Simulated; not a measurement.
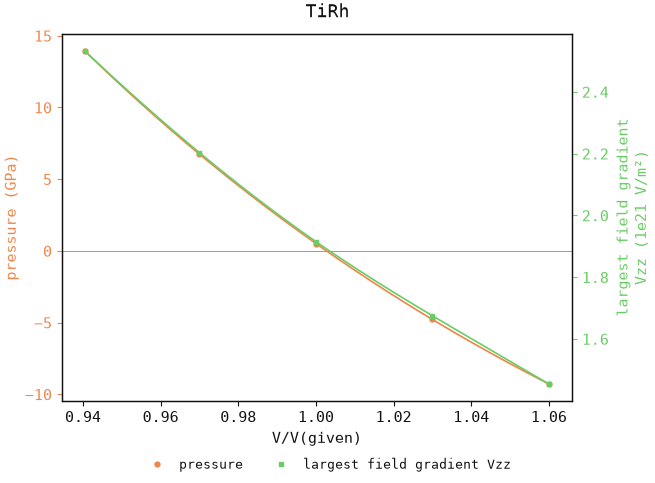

**Figure.** Pressure and largest field gradient Vzz against V/V(given) for TiRh, space group P4/mmm (No. 123).

V(given) is 14.95 Å³/atom.

The pressure falls from 13.9 GPa at V/V(given) 0.941 to −9.3 GPa at 1.060, and changes sign near 1.003. The largest field gradient Vzz falls from 2.532 1e21 V/m² at V/V(given) 0.941 to 1.454 1e21 V/m² at 1.060. The volume at zero pressure from a fit of the pressures is 15 Å³/atom. The bulk modulus from that fit is 190 GPa.

Computed with an electronic-structure code: periodic Kohn-Sham DFT of a crystal at fixed atoms, scaled to the stated factor times the given cell; pressure positive in compression. Level: PBE.

```csv
setting,value
method,frozen-core PAW
relativity,scalar
k mesh,14×14×12
occupations,Fermi–Dirac
smearing width,0.05 eV
wave cutoff,420 eV
PAW set,soft_2
```

Cell as given: a = 2.988 Å, b = 2.988 Å, c = 3.350 Å, α = 90.00°, β = 90.00°, γ = 90.00°; 2 atoms.

Limits of the calculation: field gradient without spin-orbit coupling on heavy atoms; no gap: field gradients move with the k mesh; the atomic fractions, and in a volume scan the shape, are frozen while scaling, which makes layered, chain and framework solids too stiff.

Cost: 5 timed runs behind this (inputs of 2 atoms) took 4.5 to 15 s of wall time each (median 5.5 s), on one thread (processor not recorded). The program was a development build.
